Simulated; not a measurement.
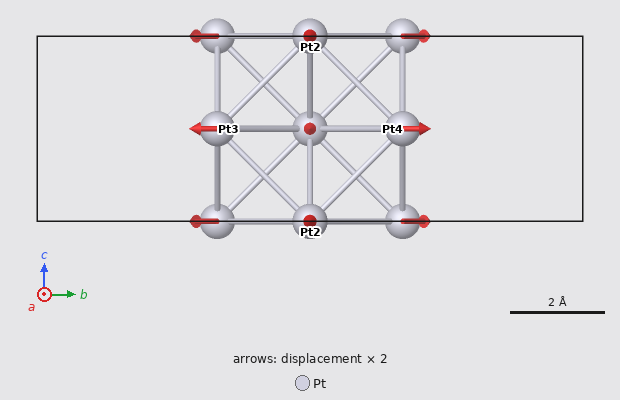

A relaxation of a wire of composition Pt. The starting structure is drawn; red arrows show the displacements (the part carried along by the change of the cell is left out), magnified 2 times.

A ball-and-stick model of the cell of the calculation, with the vacuum cut short, seen along the a axis.

Case: wire along [0 0 1], 7 atoms a period.

The calculation used DFT PBE, scalar-relativistic, plane waves, PAW.

The input:
```yaml
crystal:
  lattice:
    - [13.0, 0.0, 0.0]
    - [0.0, 13.3, 0.0]
    - [0.0, 0.0, 3.9701139589]
  atoms:
    - { symbol: Pt, position: [0.3473033093, 0.5, 0.0] }
    - { symbol: Pt, position: [0.6526966907, 0.5, 0.0] }
    - { symbol: Pt, position: [0.6526966907, 0.3507475955, 0.5] }
    - { symbol: Pt, position: [0.6526966907, 0.6492524045, 0.5] }
    - { symbol: Pt, position: [0.5, 0.5, 0.5] }
    - { symbol: Pt, position: [0.5, 0.3507475955, 0.0] }
    - { symbol: Pt, position: [0.5, 0.6492524045, 0.0] }
basis:
  ecutwfc: 420
kpoints:
  mp_grid: { grid: [1, 1, 14] }
hamiltonian:
  xc: pbe
scf:
  occupations: { method: gaussian, width: 0.05 }
output:
  forces: true
  stress: true
  eigenvalues: true
  populations: true
  write_density: true
  write_potential: true
  elf: true
  volumetric_format: npy
relax:
  adjacent_minimum: "off"
  f_tol: 0.02
  max_steps: 45
  cell: { fix: [a, b, alpha, beta, gamma], stress_tol: 0.03 }
```

Run as
```bash
dft run input.yaml --threads 4 --pin off --max-ram 11264MiB --backend cpu --events-out ev --progress --plain --runs-dir out
```

Question: Describe the change and its energy.

Answer: Over 14 accepted moves (16 points after the start) the energy falls by 3.906 eV per cell of the calculation. Largest force component: 2.1 eV/Å at the start, 0.0069 eV/Å at the end. The line search rejected the trial step at point 11 of the run, counted from 0. The SCF was repeated once at an unchanged geometry on a basis and grid sized afresh for the cell, which shifted the energy by 10.6 meV per cell of the calculation at most. The largest move relative to the centre of the atoms is that of Pt2, 0.63 Å. Along the periodic axis the drawn cell goes c 3.970 → 2.637 Å (−33.6 %). Some distances before and after: Pt1–Pt1 3.970 → 2.637 Å, Pt2–Pt6 2.807 → 3.763 Å, Pt1–Pt5 2.807 → 2.656 Å, Pt3–Pt5 2.807 → 2.946 Å. Bond angles that change, for instance: Pt5–Pt2–Pt5 90.0° → 56.7°, Pt3–Pt2–Pt3 90.0° → 58.3°, Pt5–Pt6–Pt5 90.0° → 58.6°.

Limits of the set-up: the k-point mesh may be coarse for a cell with partly filled bands.

Time and hardware: the PBE cell relaxation behind this (7 atoms in its input) took 5.6 min of wall time on 4 threads of AMD EPYC 7R43 (Zen 3), with a peak memory of 1.5 GiB. The host was shared, and the program was a development build.
